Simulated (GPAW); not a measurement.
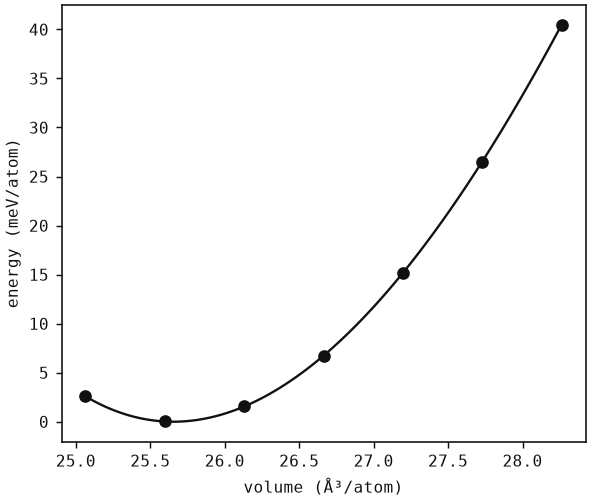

The figure shows the energy against volume.

How it was computed, with GPAW 26.7.0: PAW DFT in plane waves, on a grid or in atomic orbitals, no spin polarisation; energies at scaled volumes of the given cell, shape and fractions fixed, counted from the fit's minimum, third-order Birch-Murnaghan fit. Level: PBEsol.

> For which of these solids was it computed?
A. Hf, P6_3/mmc (No. 194)
B. PbS, Cmcm (No. 63)
C. PbF₂, Fm-3m (No. 225)

B, PbS: energy from 0.03 meV/atom to 40.49 meV/atom, V0 25.66 Å³/atom, B0 58.4 GPa. The others give: PbF₂, energy from 0.07 meV/atom to 21.40 meV/atom, V0 17.06 Å³/atom, B0 75.4 GPa; Hf, energy from 0.54 meV/atom to 61.20 meV/atom, V0 21.66 Å³/atom, B0 115 GPa.

For Hf, limits of the calculation: the atomic fractions, and in a volume scan the shape, are frozen while scaling, which makes layered, chain and framework solids too stiff.

For PbF₂, limits of the calculation: spin-orbit coupling left out, heavy elements.

For PbS, limits of the calculation: spin-orbit coupling left out, heavy elements; the atomic fractions, and in a volume scan the shape, are frozen while scaling, which makes layered, chain and framework solids too stiff.

Run times: 3 timed runs behind this (PBEsol equation of state; inputs of 2 to 4 atoms) took 2.8 to 6.2 min of wall time each, on 1 to 4 threads or MPI ranks of Arm Neoverse V2 or Intel Xeon Platinum 8375C (Ice Lake). The hosts were shared with other jobs, which can slow a run.
